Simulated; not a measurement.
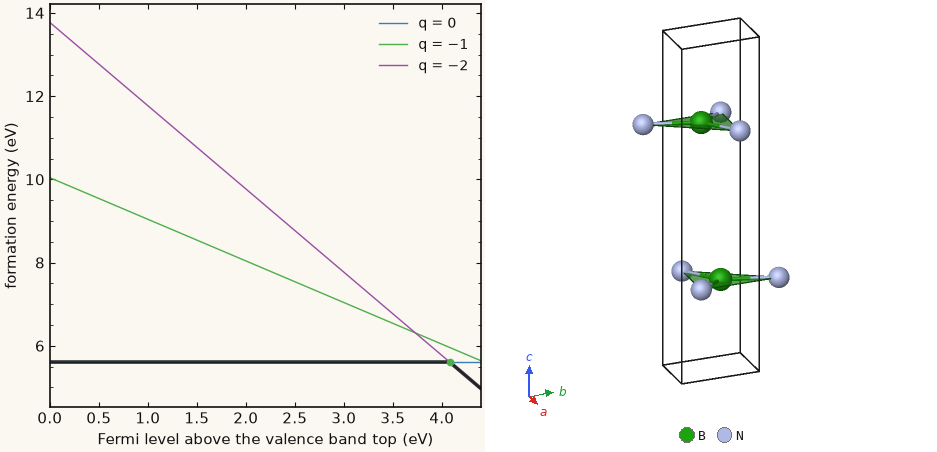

The plot gives the computed formation energy of each charge state against the Fermi level for interstitial (added N) in BN. The thick line follows the lowest charge state; the axis spans the host's computed gap. The cell is drawn beside the plot.

Cell as given: a = 2.512 Å, b = 2.512 Å, c = 8.343 Å, α = 90.00°, β = 90.00°, γ = 120.00°; 4 atoms.

How it was computed, with an electronic-structure code: charge states of a point defect in a periodic supercell, each relaxed, energies over the elements' standard states with the Fermi level at the host's valence band top, point-charge and potential alignment terms added, no band filling term, levels over that top; plane waves with PAW datasets; energies extrapolated to zero smearing. Level: PBE, allowed.

- host atoms in supercell: 48
- wave cutoff: 420 eV
- k mesh: 2×2×2
- occupations: Gaussian
- smearing width: 0.01 eV
- k shift: (0, 0, 0) (mesh steps)
- start displacement: 0 Å
- defect kind: interstitial
- added element: N
- defect place: (0, 0, 0) (fraction of the host cell vector)
- host gap: 4.399 eV
- static dielectric xx yy zz: (5.47, 5.47, 2.14)

Q: Where do the charge transition levels lie?

A: The stable charge changes at 4.08 eV (0/−2) above the valence band top.

Q: Which charge is stable in p-type, intrinsic and n-type conditions?

A: Of the charges run, the lowest is 0 at the valence band top, 0 at mid-gap and −2 at the conduction band bottom, 4.40 eV higher.

Limits of the calculation: a crossing between the sampled k points may be missed; charged cell in a neutralising background; coarse k mesh; narrow smearing for a metal; potential alignment in doubt; small supercell; symmetry that the supercell leaves at the site kept.

The computed values:

```tsv
charge	formation energy with the Fermi level at the valence band top (eV)
0	5.61
-1	10.04
-2	13.77
```

Wall times: PBE single point (48 atoms), 2.5 s on 4 threads of Intel Xeon 6975P-C (Granite Rapids); PBE relaxation (3 runs, 49 atoms), 52 s to 1.9 min each on 4 threads of Arm Neoverse V1. Launch command: `dft run input.yaml --threads 4 --pin off --max-ram 6144MiB --backend cpu --events-out ev --progress --plain --runs-dir out`. This isn't a like-for-like benchmark. The machines were shared, and the program was a development build.
